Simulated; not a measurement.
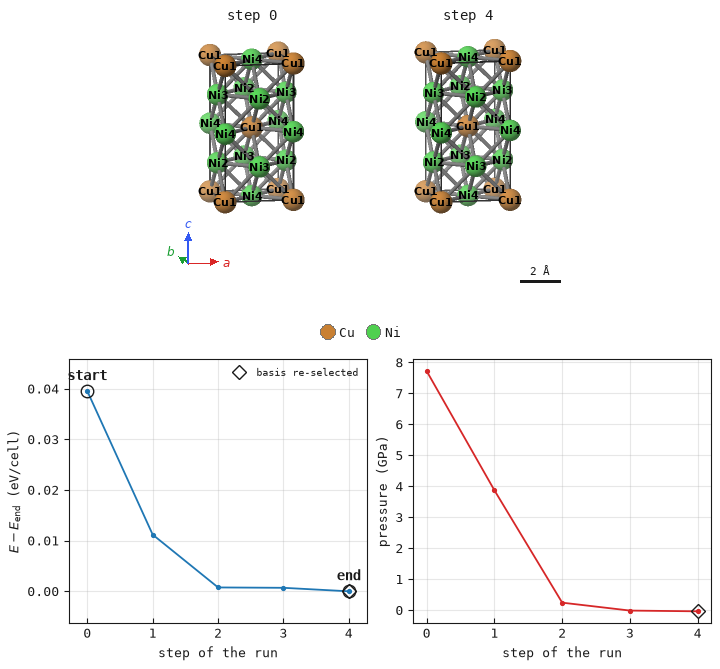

First and last geometry of a relaxation of crystalline CuNi$_{3}$ (built on the database_139 type) (coarse preliminary run), with the history of the run. A ball-and-stick model of the conventional cell (2 times the calculation's cell), seen slightly off an axis. Lengths and directions refer to the drawn axes.

Case: structure listed in a database for this formula (I4/mmm, No. 139).

Method: DFT PBE, scalar-relativistic, plane waves, PAW.

Input file:
```yaml
crystal:
  lattice:
    - [-1.75621184, 1.75621184, 3.46917857]
    - [1.75621184, -1.75621184, 3.46917857]
    - [1.75621184, 1.75621184, -3.46917857]
  atoms:
    - { symbol: Cu, position: [0.0, 0.0, 0.0] }
    - { symbol: Ni, position: [0.75, 0.25, 0.5], spin: 0.59 }
    - { symbol: Ni, position: [0.25, 0.75, 0.5], spin: 0.59 }
    - { symbol: Ni, position: [0.5, 0.5, 0.0], spin: 0.64 }
basis:
  ecutwfc: 420
kpoints:
  mp_grid: { grid: [8, 8, 8] }
hamiltonian:
  xc: pbe
scf:
  occupations: { method: gaussian, width: 0.1 }
  lower_state_search: "off"
output:
  forces: true
  stress: true
  eigenvalues: true
  populations: true
magnetization:
  spin_polarized: true
relax:
  adjacent_minimum: "off"
  f_tol: 0.04
  max_steps: 70
  cell: { stress_tol: 0.4 }
```

Run as
```bash
dft run input.yaml --threads 1 --pin off --max-ram 2560MiB --backend cpu --events-out ev --progress --plain --runs-dir out
```

> What do the curves and the structures tell?

It converged. No atom moves by more than 0.005 Å relative to the cell. The volume changes by +3.9 %, with a = b 3.512 → 3.548 Å (+1.0 %), c 6.938 → 7.065 Å (+1.8 %). Among the contacts that change: Ni2–Ni4 2.468 → 2.503 Å, Cu1–Ni2 2.468 → 2.503 Å, Cu1–Ni4 2.484 → 2.509 Å, Ni2–Ni3 2.484 → 2.509 Å. The space group stays I4/mmm (No. 139). Over 3 accepted moves (4 points after the start) the energy falls by 39.5 meV per cell of the calculation. All forces vanish by symmetry, so only the cell relaxes. The pressure goes from 7.72 to −0.04 GPa. At 1 point the geometry stayed and the basis and grid were re-selected for the new cell (energy shift of 0.7 meV per cell of the calculation at most each time). The run took 69 s on 1 thread of Intel(R) Xeon(R) Platinum 8488C (Sapphire Rapids) (shared host), peak memory 0.53 GiB.
